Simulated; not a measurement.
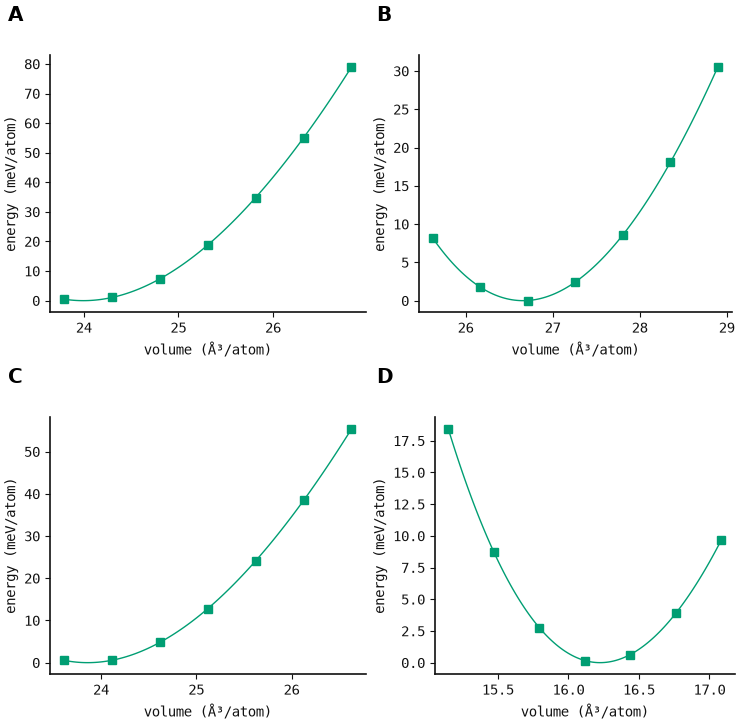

Each panel shows the energy against volume for one of these solids: Al, Im-3m (No. 229); CdS, P6_3mc (No. 186); Se, P3_121 (No. 152); ZrSeS, P3m1 (No. 156).

Computed with an electronic-structure code: all-electron LAPW DFT, no spin polarisation; energies at scaled volumes of the given cell, shape and fractions fixed, counted from the fit's minimum, third-order Birch-Murnaghan fit. Level: LDA.

**Match the panels to the solids.**

A is ZrSeS (energy from 0.49 meV/atom to 78.91 meV/atom, V0 23.99 Å³/atom, B0 91.5 GPa); B is Se (energy from 0.02 meV/atom to 30.51 meV/atom, V0 26.66 Å³/atom, B0 60.3 GPa); C is CdS (energy from 0.55 meV/atom to 55.34 meV/atom, V0 23.86 Å³/atom, B0 67.8 GPa); D is Al (energy from 0.16 meV/atom to 18.42 meV/atom, V0 16.22 Å³/atom, B0 74 GPa).

For CdS, limits of the calculation: the atomic fractions, and in a volume scan the shape, are frozen while scaling, which makes layered, chain and framework solids too stiff.

For Se, limits of the calculation: the atomic fractions, and in a volume scan the shape, are frozen while scaling, which makes layered, chain and framework solids too stiff.

For ZrSeS, limits of the calculation: the atomic fractions, and in a volume scan the shape, are frozen while scaling, which makes layered, chain and framework solids too stiff.

Time and hardware: 4 timed runs behind this (LDA equation of state) took 13 s to 4 min of wall time each, on 1 to 2 threads of Arm Neoverse V2 or Intel Xeon at 2.5 GHz (Skylake/Cascade Lake). The hosts were shared, so the times are rough. The program was a development build.
